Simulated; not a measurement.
# MgBr2: what the electrons do

Space group P-3m1; not relaxed (largest force 0.4 eV/Å).

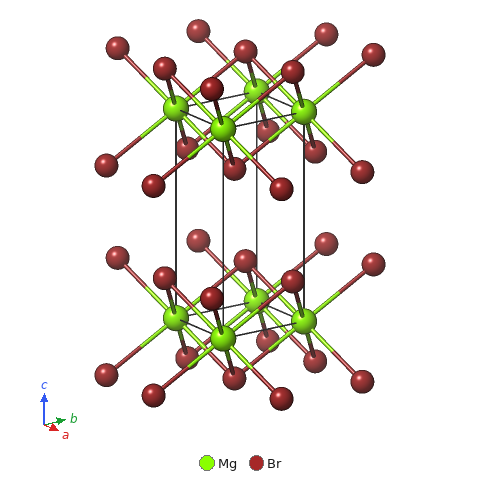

The conventional cell.

```yaml
crystal:
  lattice:
    - [3.81000, 0.00000, 0.00000]
    - [-1.90500, 3.29956, 0.00000]
    - [0.00000, 0.00000, 6.26000]
  atoms:
    - { symbol: Mg, position: [0.00000, 0.00000, 0.00000] }
    - { symbol: Br, position: [0.33333, 0.66667, 0.25000] }
    - { symbol: Br, position: [0.66667, 0.33333, 0.75000] }
```

All numbers below come from DFT PBEsol, scalar-relativistic, plane waves, PAW.

Core electrons are frozen (PAW), so the maps are meaningful between the atoms, not at the nuclei.

Part 1: Bonding charge

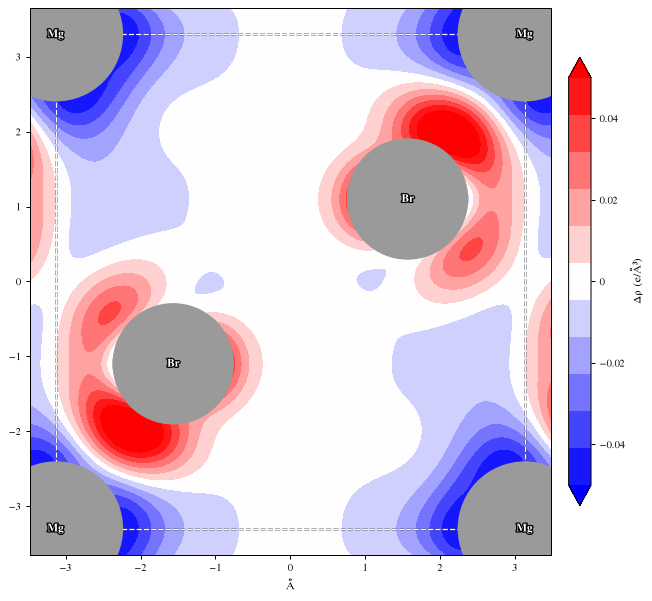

Deformation density (self-consistent density less superposed neutral spherical atoms): a map on the (110) plane of the conventional cell, with grey discs over the atomic cores. Cores are masked to 0.9 Å (Mg) and 0.8 Å (Br).

Q: Describe the bonding charge.

A: Br–Mg (2.70 Å): Δρ is +0.05 e/Å³ at the midpoint.
Over the whole cell, outside the masked cores, the largest gain, 0.07 e/Å³, lies 1.1 Å from a bromine nucleus and 1.6 Å from a magnesium one, and the largest loss lies at the edge of the masked core of Mg.
The rearranged charge, half the integral of |Δρ|, is about 0.15 e an atom.
Bader charges: Mg +1.67 and Br −0.83 e.

Part 2: States by energy

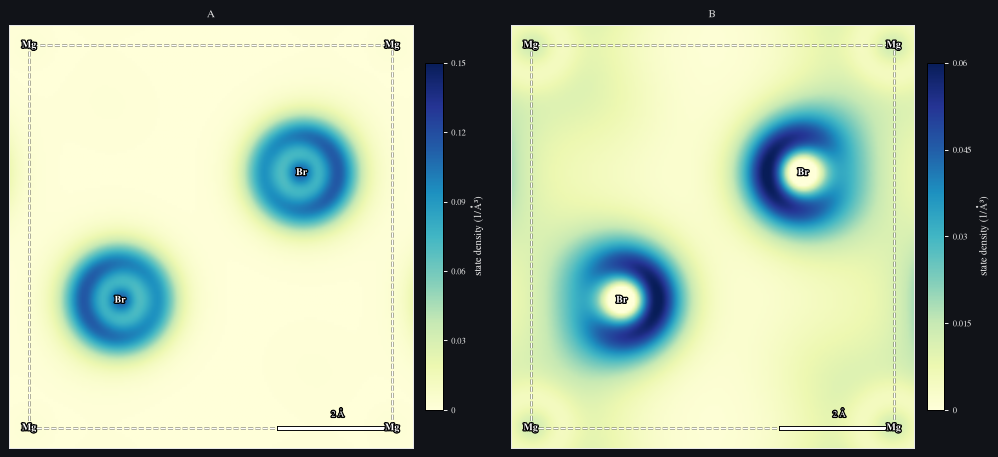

MgBr2: densities of the states in two energy windows, on the (110) plane of the conventional cell.

Q: Match the panels to the energy ranges (zero at the valence-band maximum): −13.9 to −13.0 eV and −3.6 to −2.4 eV.

A: Panel A: −13.9 to −13.0 eV, a separate group of bands (semicore or deep states), mainly Br 4s (95 %).
Panel B: −3.6 to −2.4 eV, the lower third of the upper valence band, mainly Br 4p (85 %) and Mg 3s (10 %).
The characters are Löwdin shares on a minimal set of atomic orbitals.

Part 3: Change of volume

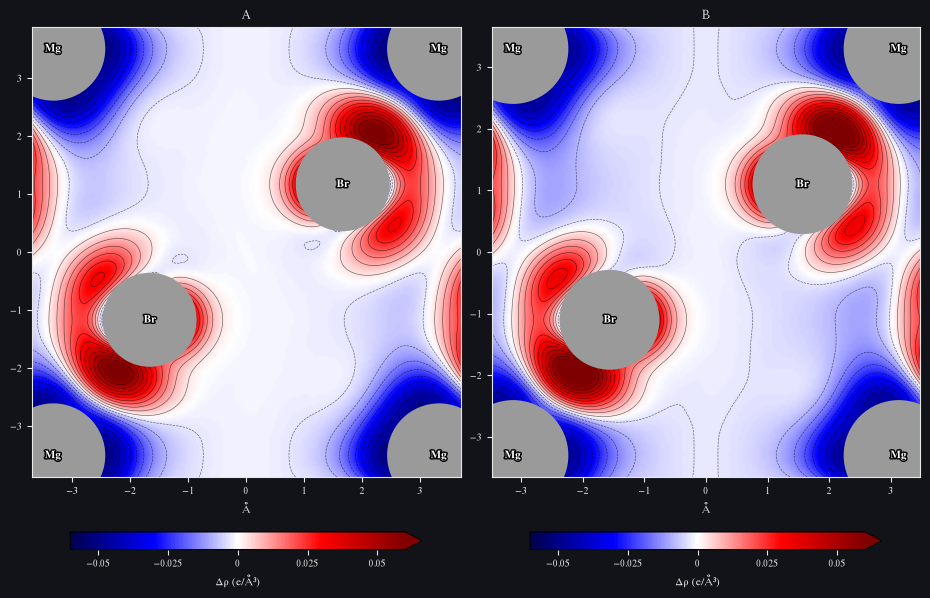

MgBr2: deformation density on the (110) plane of the conventional cell at two volumes, with the same fractional coordinates and one colour scale. Grey discs cover the cores.

Q: Which panel is the larger cell, by how much, and what changes?

A: A is the larger cell: A has 120 % of the volume of B. From B to A, Br–Mg goes from 2.70 to 2.87 Å, and Δρ at its midpoint from +0.05 to +0.04 e/Å³. The pressure is −0.9 GPa in B and −5.4 GPa in A. Bader charges stay at Mg +1.67 and Br −0.83 e. The rearranged charge is 0.15 e an atom in B and 0.17 e in A. The scaled cell isn't relaxed: forces reach 1.1 eV/Å.

Part 4: Putting it together

Charge passes from Mg (Pauling electronegativity 1.31) to Br (2.96), the direction that the scale predicts; the Bader charges fall short of whole formal charges, as they usually do. The two pressures give a mean stiffness −ΔP/Δln V of about 24 GPa over this range, with the atoms held at their fractional positions.

Run times: 34 s (base cell), 8.4 s (state densities) and 32 s (scaled cell), on 1 thread of Arm Neoverse N1, with other jobs on the host.
